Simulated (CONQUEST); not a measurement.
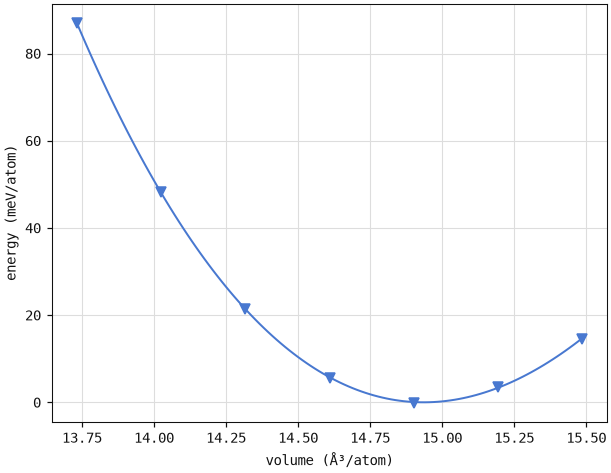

The figure shows the energy against volume for TiOs, space group Pm-3m (No. 221).

Cell as given: a = 3.080 Å, b = 3.080 Å, c = 3.080 Å, α = 90.00°, β = 90.00°, γ = 90.00°; 2 atoms.

Computed with CONQUEST 1.3: DFT in numerical atomic orbitals with pseudopotentials, no spin polarisation; energies at scaled volumes of the given cell, shape and fractions fixed, counted from the fit's minimum, third-order Birch-Murnaghan fit. Level: PBE.

- k mesh: 9×9×9
- occupations: Fermi–Dirac
- smearing width: 0.05 eV
- potentials: PseudoDojo NC PBE
- program settings: basis DZP, grid points 36,36,36

This calculation gives: equilibrium volume 14.94 Å³/atom and bulk modulus 248 GPa.

Now Os is replaced by Ru on all its sites, which gives TiRu in the same structure. The second calculation uses k mesh 7×7×7. How do these quantities change?

The equilibrium volume falls from 14.94 to 14.77 Å³/atom (−1.1 %) and the bulk modulus falls from 248 to 216 GPa (−13 %).

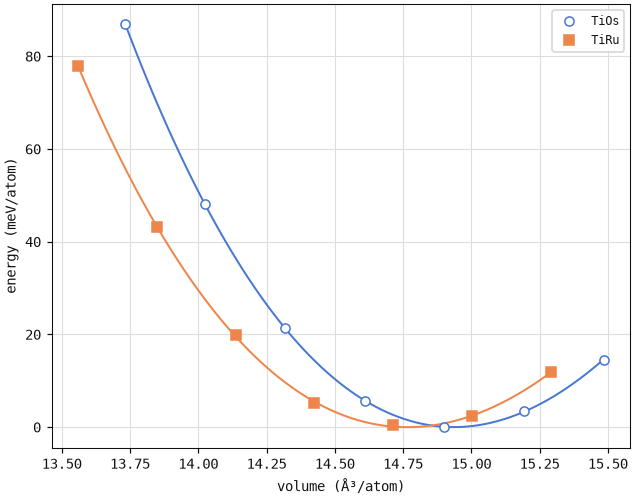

The two results together.

V0 and the bulk modulus come from third-order Birch–Murnaghan fits.

Run times: of two timed runs behind this (PBE equation of state), the shorter took 5.8 min of wall time and the longer 23 min, on one thread of AMD EPYC 9R45 (Zen 5) or Intel Xeon Platinum 8375C (Ice Lake). The hosts were shared, so the times are rough.
